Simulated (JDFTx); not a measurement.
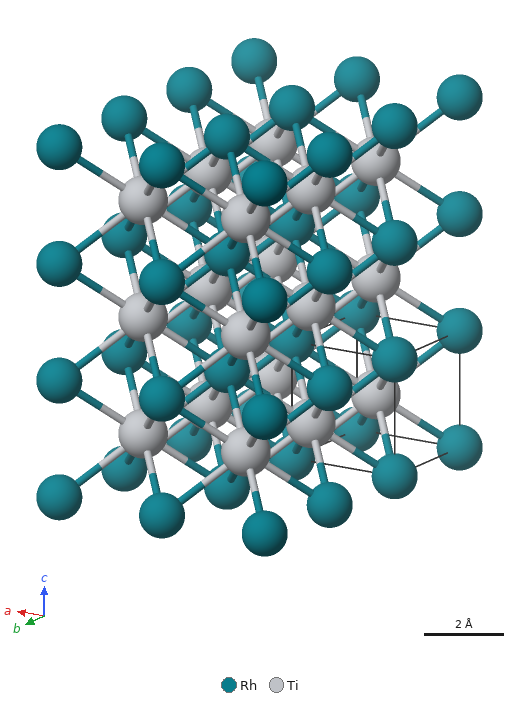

Figure 1. The input geometry (ball-and-stick view of the cell of the calculation, repeated 2 × 3 × 3, seen at an oblique angle). Near neighbours in the crystal (not all of them lie inside the picture): Rh has 8 Ti at 2.70 Å; Ti has 8 Rh at 2.70 Å.

**Geometry relaxation of TiRh (part 1 of 2)**

- system: TiRh (Pm-3m, 2 atoms in the cell)
- method: Kohn-Sham DFT of a periodic cell, TPSS, SG15-PBE-1.2, no spin polarisation (JDFTx 1.7.0 (patched build))

The structure derives from a Materials Project entry.

The program's output
```
*************** JDFTx 1.7.0 (patched build) ***************

Input parsed successfully to the following command list (including defaults):
[... the input with its defaults ...]

---------- Setting up symmetries ----------

Found 48 point-group symmetries of the bravais lattice
Found 48 space-group symmetries with basis
Applied RMS atom displacement 4.33016e-11 bohrs to make symmetries exact.

---------- Initializing the Grid ----------
R =
[      5.88688            0            0  ]
[            0      5.88688            0  ]
[            0            0      5.88688  ]
unit cell volume = 204.012
G =
[    1.06732          0          0  ]
[          0    1.06732          0  ]
[          0          0    1.06732  ]
Minimum fftbox size, Smin = [  48  48  48  ]
Chosen fftbox size, S = [  48  48  48  ]

---------- Initializing tighter grid for wavefunction operations ----------
R =
[      5.88688            0            0  ]
[            0      5.88688            0  ]
[            0            0      5.88688  ]
unit cell volume = 204.012
G =
[    1.06732          0          0  ]
[          0    1.06732          0  ]
[          0          0    1.06732  ]
Minimum fftbox size, Smin = [  36  36  36  ]
Chosen fftbox size, S = [  36  36  36  ]

---------- Exchange Correlation functional ----------
Initalized TPSS mGGA exchange.
Initalized TPSS mGGA correlation.

---------- Setting up pseudopotentials ----------
Width of ionic core gaussian charges (only for fluid interactions / plotting) set to 0

Reading pseudopotential file 'pseudo/Rh.upf':
  'Rh' pseudopotential, 'PBE' functional
  Generated using ONCVPSP code by D. R. Hamann
  17 valence electrons, 0 orbitals, 6 projectors, 602 radial grid points, with lMax = 2
  Core radius for overlap checks: 2.30 bohrs.

Reading pseudopotential file 'pseudo/Ti.upf':
  'Ti' pseudopotential, 'PBE' functional
  Generated using ONCVPSP code by D. R. Hamann
  12 valence electrons, 0 orbitals, 6 projectors, 602 radial grid points, with lMax = 2
  Core radius for overlap checks: 2.07 bohrs.

Initialized 2 species with 2 total atoms.

Folded 1 k-points by 3x3x3 to 27 k-points.

---------- Setting up k-points, bands, fillings ----------
Reduced to 4 k-points under symmetry.
Computing the number of bands and number of electrons
Calculating initial fillings.
nElectrons:  29.000000   nBands: 21   nStates: 4

----- Setting up reduced wavefunction bases (one per k-point) -----
average nbasis = 2467.963 , ideal nbasis = 2465.127

---------- Setting up ewald sum ----------
Optimum gaussian width for ewald sums = 2.092298 bohr.
Real space sum over 1331 unit cells with max indices [  5  5  5  ]
Reciprocal space sum over 2197 terms with max indices [  6  6  6  ]

---------- Allocating electronic variables ----------
Initializing wave functions:  (No orbitals for LCAO)  bandwidth-limited random numbers

--------- Lattice Minimization ---------

Setting the auxilliary hamiltonian equal to the subspace hamiltonian.

-------- Electronic minimization -----------
Will mix electronic and kinetic density at each iteration.
	FillingsUpdate:  mu: +1.519508913  nElectrons: 29.000000
	FillingsUpdate:  mu: +0.070596703  nElectrons: 29.000000
SCF: Cycle:  0   F: -157.047521678405502   dF: -4.296e+01   |Residual|: 1.346e+01   |deigs|: 2.417e+00
	FillingsUpdate:  mu: +0.001676323  nElectrons: 29.000000
SCF: Cycle:  1   F: -158.114951369670905   dF: -1.067e+00   |Residual|: 1.236e+01   |deigs|: 9.397e-01
	FillingsUpdate:  mu: +0.943716365  nElectrons: 29.000000
SCF: Cycle:  2   F: -160.265906781489235   dF: -2.151e+00   |Residual|: 7.919e+00   |deigs|: 1.440e+00
	FillingsUpdate:  mu: +0.610860248  nElectrons: 29.000000
SCF: Cycle:  3   F: -162.541137509901432   dF: -2.275e+00   |Residual|: 5.497e+00   |deigs|: 8.536e-01
	FillingsUpdate:  mu: +0.815863616  nElectrons: 29.000000
SCF: Cycle:  4   F: -165.711266651240749   dF: -3.170e+00   |Residual|: 4.105e+00   |deigs|: 6.548e-01
	FillingsUpdate:  mu: +0.765660628  nElectrons: 29.000000
SCF: Cycle:  5   F: -165.998349425538379   dF: -2.871e-01   |Residual|: 2.918e+00   |deigs|: 8.388e-02
	FillingsUpdate:  mu: +0.711692066  nElectrons: 29.000000
SCF: Cycle:  6   F: -164.971098907237746   dF: +1.027e+00   |Residual|: 2.556e+00   |deigs|: 7.479e-02
	FillingsUpdate:  mu: +0.689998420  nElectrons: 29.000000
SCF: Cycle:  7   F: -165.994864495981744   dF: -1.024e+00   |Residual|: 9.529e-01   |deigs|: 1.112e-01
	FillingsUpdate:  mu: +0.705572090  nElectrons: 29.000000
SCF: Cycle:  8   F: -166.181680061596467   dF: -1.868e-01   |Residual|: 3.987e-01   |deigs|: 3.520e-02
	FillingsUpdate:  mu: +0.699018953  nElectrons: 29.000000
SCF: Cycle:  9   F: -166.174910883057294   dF: +6.769e-03   |Residual|: 5.178e-01   |deigs|: 2.912e-02
	FillingsUpdate:  mu: +0.706465763  nElectrons: 29.000000
SCF: Cycle: 10   F: -166.208673050459907   dF: -3.376e-02   |Residual|: 3.817e-01   |deigs|: 9.567e-03
	FillingsUpdate:  mu: +0.703212652  nElectrons: 29.000000
SCF: Cycle: 11   F: -166.239169774633552   dF: -3.050e-02   |Residual|: 3.656e-02   |deigs|: 1.070e-02
	FillingsUpdate:  mu: +0.702726902  nElectrons: 29.000000
SCF: Cycle: 12   F: -166.236614993189477   dF: +2.555e-03   |Residual|: 1.053e-01   |deigs|: 2.509e-03
	FillingsUpdate:  mu: +0.701881572  nElectrons: 29.000000
SCF: Cycle: 13   F: -166.239218037097800   dF: -2.603e-03   |Residual|: 1.412e-02   |deigs|: 2.853e-03
	FillingsUpdate:  mu: +0.702060308  nElectrons: 29.000000
SCF: Cycle: 14   F: -166.239246865052934   dF: -2.883e-05   |Residual|: 5.813e-03   |deigs|: 2.889e-04
	FillingsUpdate:  mu: +0.702186678  nElectrons: 29.000000
SCF: Cycle: 15   F: -166.239252230796836   dF: -5.366e-06   |Residual|: 1.815e-03   |deigs|: 1.804e-04
	FillingsUpdate:  mu: +0.702266390  nElectrons: 29.000000
SCF: Cycle: 16   F: -166.239250522549327   dF: +1.708e-06   |Residual|: 3.295e-03   |deigs|: 1.198e-04
	FillingsUpdate:  mu: +0.702254192  nElectrons: 29.000000
SCF: Cycle: 17   F: -166.239252061341091   dF: -1.539e-06   |Residual|: 1.583e-03   |deigs|: 4.878e-05
	FillingsUpdate:  mu: +0.702250645  nElectrons: 29.000000
SCF: Cycle: 18   F: -166.239252576130781   dF: -5.148e-07   |Residual|: 2.226e-04   |deigs|: 4.357e-05
	FillingsUpdate:  mu: +0.702256717  nElectrons: 29.000000
SCF: Cycle: 19   F: -166.239252581880692   dF: -5.750e-09   |Residual|: 4.909e-05   |deigs|: 8.709e-06
	FillingsUpdate:  mu: +0.702254865  nElectrons: 29.000000
SCF: Cycle: 20   F: -166.239252584164063   dF: -2.283e-09   |Residual|: 4.773e-05   |deigs|: 2.281e-06
	FillingsUpdate:  mu: +0.702253571  nElectrons: 29.000000
SCF: Cycle: 21   F: -166.239252584485399   dF: -3.213e-10   |Residual|: 3.030e-05   |deigs|: 1.777e-06
	FillingsUpdate:  mu: +0.702253075  nElectrons: 29.000000
SCF: Cycle: 22   F: -166.239252584521438   dF: -3.604e-11   |Residual|: 9.457e-06   |deigs|: 7.417e-07
SCF: Converged (|Delta E|<1.000000e-09 for 2 iters).

Setting wave functions to eigenvectors of Hamiltonian
# Lattice vectors:
R =
[      5.88688            0            0  ]
[            0      5.88688            0  ]
[            0            0      5.88688  ]
unit cell volume = 204.012

# Strain tensor in Cartesian coordinates:
[            0            0            0  ]
[            0            0            0  ]
[            0            0            0  ]

# Stress tensor in Cartesian coordinates [Eh/a0^3]:
[  0.000216235            0            0  ]
[            0  0.000216235            0  ]
[            0            0  0.000216235  ]

# Ionic positions in cartesian coordinates:
ion Rh  -0.000000000025000  -0.000000000025000  -0.000000000025000 1
ion Ti   2.943439301425000   2.943439301425000   2.943439301425000 1

# Forces in Cartesian coordinates:
force Rh   0.000000000000000   0.000000000000000  -0.000000000000000 1
force Ti   0.000000000000000   0.000000000000000   0.000000000000000 1

# Energy components:
   Eewald =     -132.1362125269702403
       EH =       30.3108928375587929
     Eloc =      -97.5617265730081868
      Enl =       -5.2904867914003715
      Exc =      -18.0717380027236239
       KE =       56.5122280519090339
-------------------------------------
     Etot =     -166.2370430046346144
       TS =        0.0022095798868169
-------------------------------------
        F =     -166.2392525845214379

LatticeMinimize: Iter:   0  F: -166.239252584521438  |grad|_K:  1.298e-02

-------- Electronic minimization -----------
Will mix electronic and kinetic density at each iteration.
	FillingsUpdate:  mu: +0.702253075  nElectrons: 29.000000
	FillingsUpdate:  mu: +0.707715454  nElectrons: 29.000000
SCF: Cycle:  0   F: -166.238346955822038   dF: +7.231e-04   |Residual|: 1.032e-01   |deigs|: 1.794e-05
	FillingsUpdate:  mu: +0.706152338  nElectrons: 29.000000
SCF: Cycle:  1   F: -166.236782231168462   dF: +1.565e-03   |Residual|: 1.074e-01   |deigs|: 5.647e-03
	FillingsUpdate:  mu: +0.705558773  nElectrons: 29.000000
SCF: Cycle:  2   F: -166.239205859285278   dF: -2.424e-03   |Residual|: 3.442e-02   |deigs|: 3.956e-03
	FillingsUpdate:  mu: +0.705416239  nElectrons: 29.000000
SCF: Cycle:  3   F: -166.239408839017727   dF: -2.030e-04   |Residual|: 5.594e-03   |deigs|: 8.750e-04
	FillingsUpdate:  mu: +0.705467335  nElectrons: 29.000000
SCF: Cycle:  4   F: -166.239409817679416   dF: -9.787e-07   |Residual|: 3.460e-03   |deigs|: 6.030e-05
	FillingsUpdate:  mu: +0.705494077  nElectrons: 29.000000
SCF: Cycle:  5   F: -166.239411570328571   dF: -1.753e-06   |Residual|: 1.323e-03   |deigs|: 5.904e-05
	FillingsUpdate:  mu: +0.705534565  nElectrons: 29.000000
SCF: Cycle:  6   F: -166.239411702387940   dF: -1.321e-07   |Residual|: 7.173e-04   |deigs|: 5.415e-05
	FillingsUpdate:  mu: +0.705524591  nElectrons: 29.000000
SCF: Cycle:  7   F: -166.239411767057533   dF: -6.467e-08   |Residual|: 1.289e-04   |deigs|: 2.082e-05
	FillingsUpdate:  mu: +0.705517719  nElectrons: 29.000000
SCF: Cycle:  8   F: -166.239411769564128   dF: -2.507e-09   |Residual|: 1.139e-04   |deigs|: 1.003e-05
	FillingsUpdate:  mu: +0.705520716  nElectrons: 29.000000
SCF: Cycle:  9   F: -166.239411770243180   dF: -6.791e-10   |Residual|: 3.520e-05   |deigs|: 4.663e-06
	FillingsUpdate:  mu: +0.705520712  nElectrons: 29.000000
SCF: Cycle: 10   F: -166.239411770493689   dF: -2.505e-10   |Residual|: 2.075e-05   |deigs|: 4.461e-07
SCF: Converged (|Delta E|<1.000000e-09 for 2 iters).

Setting wave functions to eigenvectors of Hamiltonian
# Lattice vectors:
R =
[      5.87938            0            0  ]
[            0      5.87938            0  ]
[            0            0      5.87938  ]
unit cell volume = 203.234

# Strain tensor in Cartesian coordinates:
[  -0.00127295            0            0  ]
[            0  -0.00127295            0  ]
[            0            0  -0.00127295  ]

# Stress tensor in Cartesian coordinates [Eh/a0^3]:
[  0.000193046            0            0  ]
[            0  0.000193046            0  ]
[            0            0  0.000193046  ]

# Ionic positions in cartesian coordinates:
ion Rh  -0.000000000024968  -0.000000000024968  -0.000000000024968 1
ion Ti   2.939692458708965   2.939692458708965   2.939692458708965 1

# Forces in Cartesian coordinates:
force Rh  -0.000000000000000  -0.000000000000000  -0.000000000000000 1
force Ti   0.000000000000000   0.000000000000000   0.000000000000000 1

# Energy components:
   Eewald =     -132.3046293298799583
       EH =       30.2284456126193000
     Eloc =      -97.3160416921101614
      Enl =       -5.2898593741498443
      Exc =      -18.0751335838634972
       KE =       56.5200152432105796
-------------------------------------
     Etot =     -166.2372031241736181
       TS =        0.0022086463200773
-------------------------------------
        F =     -166.2394117704936889

LatticeMinimize: Iter:   1  F: -166.239411770493689  |grad|_K:  1.154e-02  alpha:  1.000e+00  linmin: -1.000e+00
```

Launch command: `jdftx -c 1 -i TiRh.in -o TiRh.out`.
